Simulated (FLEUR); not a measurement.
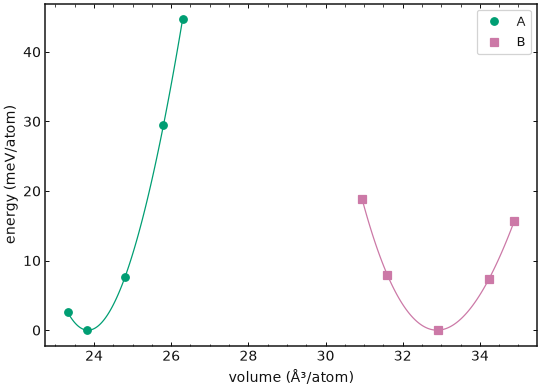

The figure compares two calculations of the energy against volume, each curve from its own zero. The first is for CdTe, space group F-43m (No. 216).

The cell holds 2 atoms.

Calculation (FLEUR MaX-R8.1 (later development tree)): all-electron LAPW DFT, no spin polarisation; energies at scaled volumes of the given cell, shape and fractions fixed, counted from the fit's minimum, third-order Birch-Murnaghan fit. Level: LDA.

- k mesh: 7×7×7
- occupations: Fermi–Dirac
- smearing width: 0.05 eV
- potentials: all electron
- program settings: basis FLAPW, kmax 4.39 1/bohr

In the second, Te is replaced by S on all its sites, which gives CdS in the same structure.

### Which of A and B is the second calculation, and what did the change do?

A. The equilibrium volume falls from 32.89 to 23.84 Å³/atom (−28 %) and the bulk modulus rises from 46.5 to 68.2 GPa (+47 %).

V0 and the bulk modulus come from third-order Birch–Murnaghan fits.
